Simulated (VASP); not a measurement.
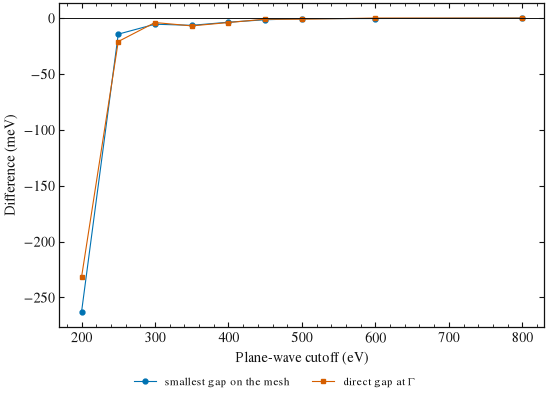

Gaps of SrGeO₃, space group P1 (No. 1), 5 atoms in the cell, atoms moved at random, drawn with an rms of 0.02 Å (a = 3.86 Å, b = 3.86 Å, c = 3.86 Å, α = 90.00°, β = 90.00°, γ = 90.00°) as the plane-wave cutoff is raised, all else fixed. The plot shows differences from the last run. The cell is at −6 GPa in r2SCAN. Method: r2SCAN, VASP PAW PBE potentials, release 64 (Sr_sv, Ge_d, O_s), no spin polarisation, no spin-orbit coupling, 5×5×5 k mesh, Gaussian smearing of 0.02 eV (VASP 6.6.1).

Which plane-wave cutoff is enough for 10 meV?

The smallest gap on the mesh starts −263 meV from the last run and stays within 10 meV of it from 300 eV on. The direct gap at Γ starts −232 meV from the last run and stays within 10 meV of it from 300 eV on.

| plane-wave cutoff | smallest gap on the mesh (eV) | direct gap at Γ (eV) |
| --- | --- | --- |
| 200 eV | 0.237 | 0.907 |
| 250 eV | 0.486 | 1.118 |
| 300 eV | 0.495 | 1.135 |
| 350 eV | 0.494 | 1.132 |
| 400 eV | 0.497 | 1.135 |
| 450 eV | 0.499 | 1.138 |
| 500 eV | 0.500 | 1.138 |
| 600 eV | 0.500 | 1.139 |
| 800 eV | 0.501 | 1.139 |

The PAW data sets were made with another functional. LDA, GGA and most meta-GGA functionals understate gaps. The cell comes from a database of computed structures, and whether it is the stable form of this composition wasn't checked.

Cost: 9 timed runs behind this (r2SCAN single point; inputs of 5 atoms) took 2.4 to 7.8 min of wall time each (median 4.6 min), on one MPI rank of Intel Xeon Platinum 8488C (Sapphire Rapids). Launch command: `mpirun -np 1 vasp_std > vasp.out`. The hosts were shared, so the times are rough.
